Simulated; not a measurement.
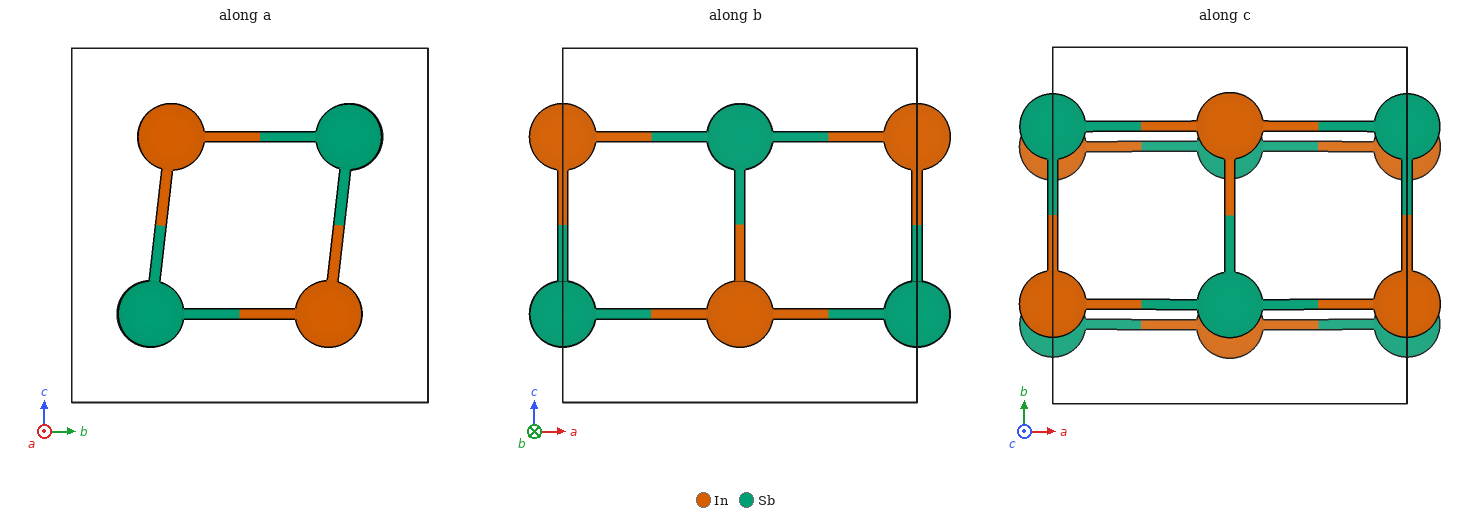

Structure drawing (ball-and-stick), viewed along the a axis, along the b axis and along the c axis. The conventional unit cell is drawn as a box.

The cell measures a = 6.13 Å, b = 6.16 Å, c = 6.13 Å, α = 90.00°, β = 90.00°, γ = 90.00°.

Question: Work out the formula from the picture.

Answer: InSb. The cell holds 4 In, 4 Sb, counting shared atoms by their share.

Question: What lattice type does the structure have?

Answer: Base-centred orthorhombic.

Question: Identify the space group.

Answer: Cmcm (No. 63), with In on 4c and Sb on 4c.

Question: Is the bonded network molecular, chain-like, layered or three-dimensional?

Answer: The bonds build a three-dimensional framework.

The initial geometry was a structure listed in the Materials Project. Earlier steps of the study may have refined or changed the cell and positions. It was run through an electronic-structure code as a DFT input.

Run time: the PBE single point behind this (4 atoms in its input) took 46 s (wall time) on one thread of Arm Neoverse V2, with a peak memory of 0.72 GiB. The host was shared, and the program was a development build.
